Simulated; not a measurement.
Here is a crystal structure:

```yaml
crystal:
  lattice:
    - [3.27854, 0.00000, 0.00000]
    - [-1.63927, 2.83930, 0.00000]
    - [0.00000, 0.00000, 12.88580]
  atoms:
    - { symbol: Mo, position: [0.33333, 0.66667, 0.74723] }
    - { symbol: Mo, position: [0.00000, 0.00000, 0.25717] }
    - { symbol: Se, position: [0.33333, 0.66667, 0.12673] }
    - { symbol: S, position: [0.00000, 0.00000, 0.86564] }
    - { symbol: S, position: [0.00000, 0.00000, 0.62871] }
    - { symbol: S, position: [0.33333, 0.66667, 0.37452] }
```

What does this file describe?

Answer. Formula: Mo2SeS3. The lattice is primitive hexagonal and the space group P3m1 (No. 156). In the cell are 2 Mo, 1 Se, 3 S, which makes 1 formula unit. Se bonds to three Mo in a trigonal pyramidal arrangement at 2.53 Å. About every S there are three Mo in a trigonal pyramidal arrangement at 2.42 to 2.43 Å. Mo takes two kinds of site: 1b with six S in a trigonal prismatic arrangement at 2.43 Å; 1a with three Se and three S in a trigonal prismatic arrangement (2.53 Å to Se, 2.42 Å to S). Some metal-metal contacts may not be counted. The contacts within bonding distance build MoS2 and MoSeS layers parallel to (001).

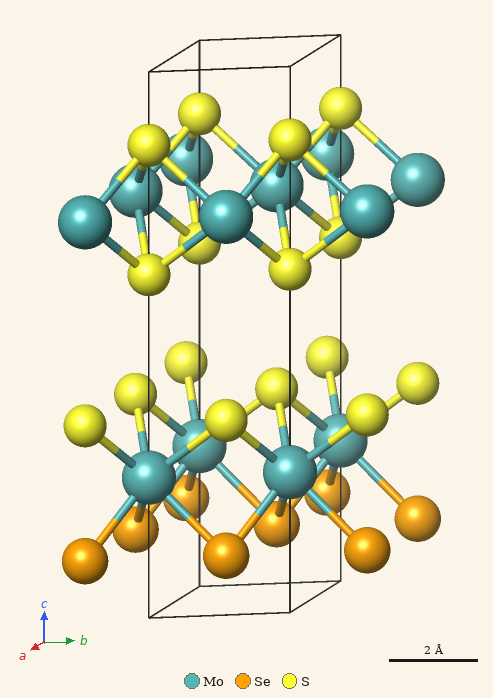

Ball-and-stick drawing of the structure, looking slightly off an axis. The frame is the conventional unit cell; atoms at its boundary are shown with their periodic copies. Bonds that leave the box are completed with the atoms at their other ends. Colours: molybdenum teal, selenium orange, sulfur yellow.

The initial geometry was a structure listed in the Materials Project. The cell was then strained or its atoms displaced on purpose. An electronic-structure calculation with the program was run on it.

Time and hardware: the r2SCAN single point behind this (6 atoms in its input) took 12 s on 4 threads of Arm Neoverse V1, with a peak memory of 0.68 GiB. Launch command: `dft run input.yaml --threads 4 --pin off --max-ram 4608MiB --backend cpu --events-out ev --progress --plain --runs-dir out`. The host was shared with other jobs. The program was a development build.
